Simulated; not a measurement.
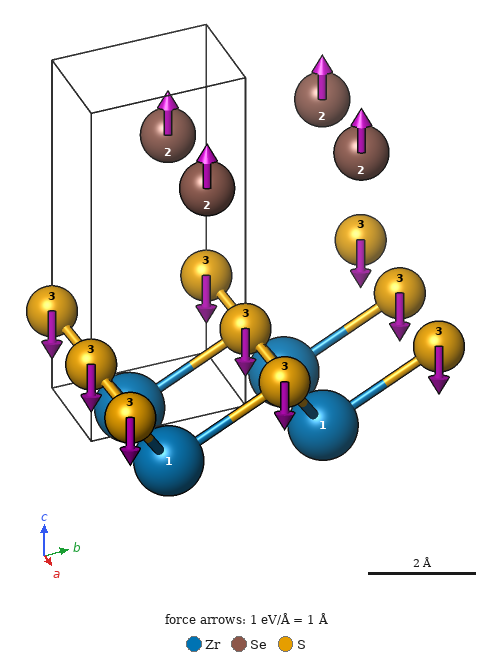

A changed version of a symmetric starting cell of ZrSeS, with the computed forces as purple arrows. Besides, all lengths are scaled by +2.8 % (volume +8.5 %). Style: ball-and-stick. Shown: the cell of the calculation, repeated 2 × 2 × 1 with one cell outlined, slightly off an axis.

Level of theory: DFT PBEsol, scalar-relativistic, plane waves, PAW. Settings: plane-wave cutoff 420 eV; k-point mesh 12 × 12 × 6; occupations gaussian; smearing width 0.05 eV; no spin polarisation.

### Describe the distortion and the response.

The atoms keep their fractional coordinates. No relaxation follows. The starting cell wasn't computed here and needn't be at equilibrium, so the pressure needn't be due to the change alone. The pressure is −7.7 GPa (not all of it need come from the change, since the unchanged cell can be under pressure at this level too). The principal stresses (compression positive) are −6.0 GPa along c and −8.5 GPa across it. The largest force is 0.95 eV/Å, on S3, along −c. Some distances before and after: Se–Zr 2.701 → 2.776 Å, S–Zr 2.568 → 2.639 Å. The space group stays P3m1 (No. 156).

Timing: the PBEsol single point behind this (3 atoms in its input) took 50 s of wall time on one thread (processor not recorded). Command: `dft run input.yaml --threads 1 --pin off --max-ram 1331MiB --backend cpu --events-out ev --progress --plain --runs-dir out`. The program was a development build.
